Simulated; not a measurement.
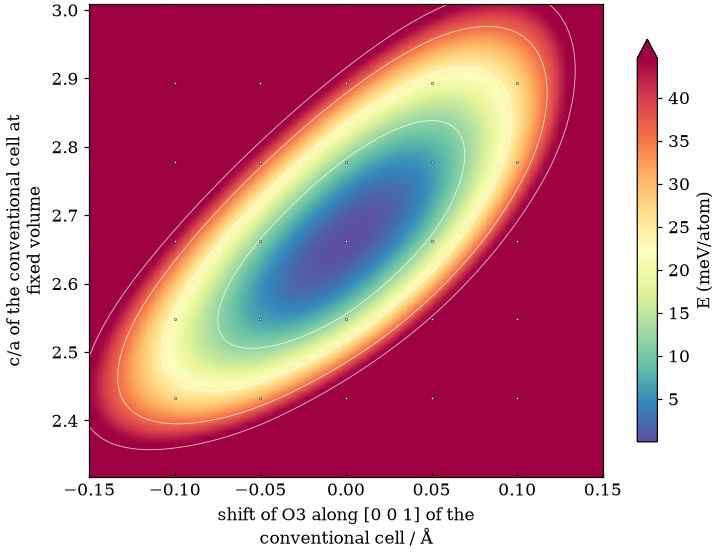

ZrO₂ (I4_1/amd, No. 141; 6 atoms in the cell). The energy is mapped over a free internal coordinate and the cell. Coordinates scanned: (1) shift of O3 along [0 0 1] of the conventional cell, Cartesian (0 0 1), its symmetry partners moved as symmetry demands (measured in the relaxed cell); (2) c/a of the conventional cell at fixed volume. Nothing is relaxed (all other coordinates fixed). The scan uses a 7 × 7 grid. Points are written as (first, second). Energies: meV/atom, counted from the lowest grid point. Method: DFT PBEsol, scalar-relativistic, plane waves, PAW. Settings: cutoff 520 eV, k-mesh 8×8×8, gaussian smearing 0.05 eV, no spin polarisation.

In the figure: a smooth colour map with a few white contour lines, dots at the grid points, one colour for all values above the top of the scale. Between grid points the surface is interpolated.

Where is the minimum, and how stiff is the well along each coordinate?

Answer. The interpolated minimum is at the first coordinate ≈ 0.000 Å, the second coordinate ≈ 2.663. The curvatures there are about 60 eV/Å² and 11 eV, with a cross term of about −19 eV/Å (per cell of 6 atoms). Round the minimum the valley is strongly tilted: raising the first coordinate shifts the best value of the second coordinate upwards (coupling k₁₂/√(k₁₁k₂₂) about −0.7).

Time and hardware: the run behind this (6 atoms in its input) took 9.4 min of wall time on 2 threads of Arm Neoverse N1. Launch command: `dft run input.yaml --threads 2 --pin off --max-ram 4096MiB --backend cpu --events-out ev --progress --plain --runs-dir out`. The host was shared, and the program was a development build.
